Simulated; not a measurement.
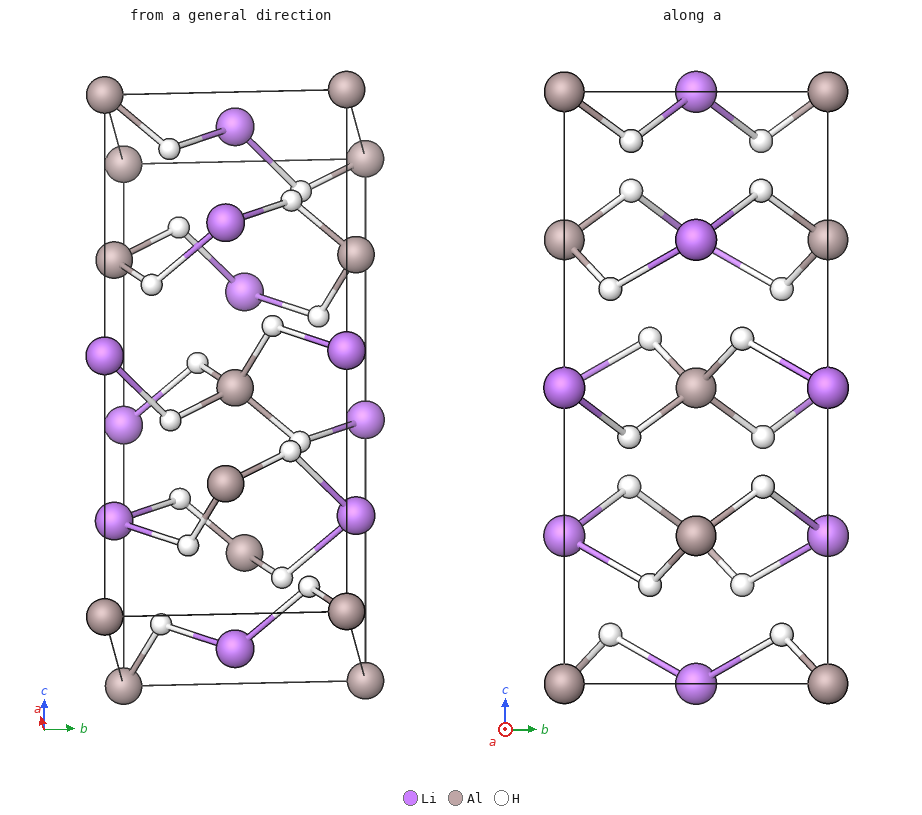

A ball-and-stick picture of a crystal structure, seen from a general direction and along the a axis. The lines enclose the conventional unit cell; boundary atoms appear with their images.

Unit-cell dimensions: a = 4.54 Å, b = 4.54 Å, c = 10.20 Å, α = 90.00°, β = 90.00°, γ = 90.00°.

Bonding distances used: Al–H up to 2.06 Å, H–Li up to 2.17 Å (cut-off distances).

Question: Which compound is drawn?

Answer: LiAlH4. The cell holds 4 Li, 4 Al, 16 H, counting shared atoms by their share.

Question: What lattice type does the structure have?

Answer: Body-centred tetragonal.

Its origin is a structure listed in the Materials Project. Earlier steps of the study may have refined or changed the cell and positions. The program was used for an electronic-structure calculation on it.

Timing: the PBE band structure behind this (12 atoms in its input) took 9.3 s of wall time on one NVIDIA H100 GPU, with 2 threads of AMD EPYC 7R13 (Zen 3). The host was shared, so the time is rough. The program was a development build.
